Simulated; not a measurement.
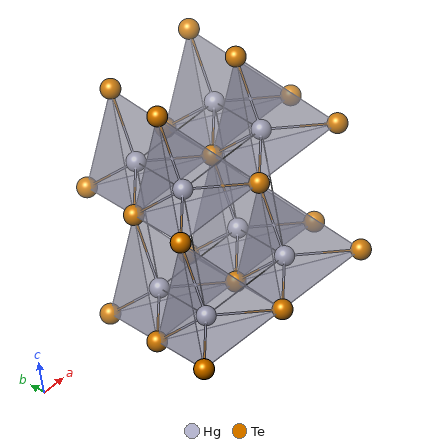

System: HgTe, space group F-43m (No. 216). The picture shows the cell.

Starting cell:
```xyz
2
Lattice="0.0000 3.2235 3.2235 3.2235 0.0000 3.2235 3.2235 3.2235 0.0000" Properties=species:S:1:pos:R:3 pbc="T T T"
Hg    0.0000    0.0000    0.0000
Te    4.8353    4.8353    4.8353
```

Computed with an electronic-structure code: all atoms of one element of a crystal moved along a line, all else fixed, by plane-wave density functional theory with PAW datasets, free energies less that of the undisturbed cell; scalar-relativistic. Level: r2SCAN, no spin polarisation.

```json
{"setting": "wave cutoff", "value": "500 eV"}
{"setting": "k mesh", "value": "14×14×14"}
{"setting": "occupations", "value": "Gaussian"}
{"setting": "smearing width", "value": "0.15 eV"}
{"setting": "k shift", "value": "(0, 0, 0) (mesh steps)"}
{"setting": "start", "value": "as given"}
{"setting": "moved element", "value": "Hg"}
{"setting": "direction", "value": "(-0.5774, -0.5774, -0.5774) (Cartesian unit vector)"}
```

Describe the result: the energy change and force along the direction (sum over moved atoms) against displacement. The displacement takes the values −0.100, −0.075, −0.050, 0.000, 0.025, 0.075, 0.100 Å.

The energy rises on both sides of the starting structure, which is therefore a minimum along this path. The energy change is 0.0164 eV/cell at displacement −0.100 Å and 0.0227 eV/cell at 0.100 Å; the lowest computed point is at displacement 0.000 Å (0.0000 eV/cell), in a single well. The force along the direction (sum over moved atoms) falls from 0.3041 eV/Å at displacement −0.100 Å to −0.4917 eV/Å at 0.100 Å, and changes sign near 0.000 Å. The harmonic force constant k (E = k x²/2 near the start) is 3.84 eV/Å².

```tsv
displacement (Å)	energy change (eV/cell)	force along the direction (sum over moved atoms) (eV/Å)
-0.100	0.0164	0.3041
-0.075	0.0096	0.2414
-0.050	0.0044	0.1706
0.000	0.0000	0.0000
0.025	0.0013	-0.1020
0.075	0.0122	-0.3464
0.100	0.0227	-0.4917
```

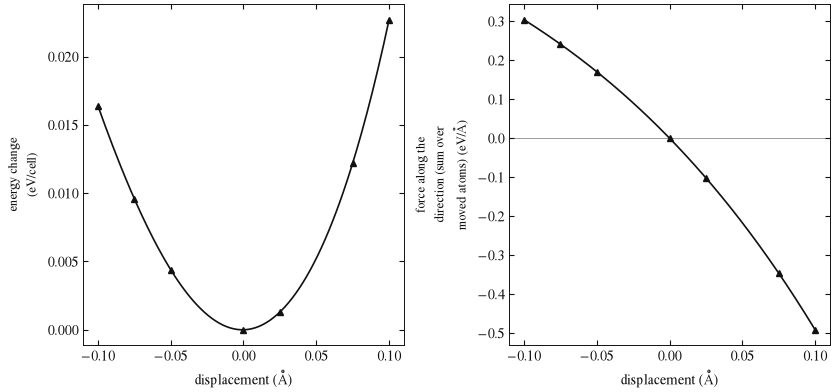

Caveats: reference crystal is not relaxed.

Timing: 7 of the runs behind this (r2SCAN single point; inputs of 2 atoms) took 31 to 62 s of wall time each (median 58 s), on one thread of Intel Xeon Platinum 8375C (Ice Lake). Launch command: `dft run input.yaml --threads 1 --pin off --max-ram 2560MiB --backend cpu --events-out ev --progress --plain --runs-dir out`. The hosts were shared with other jobs. The program was a development build.
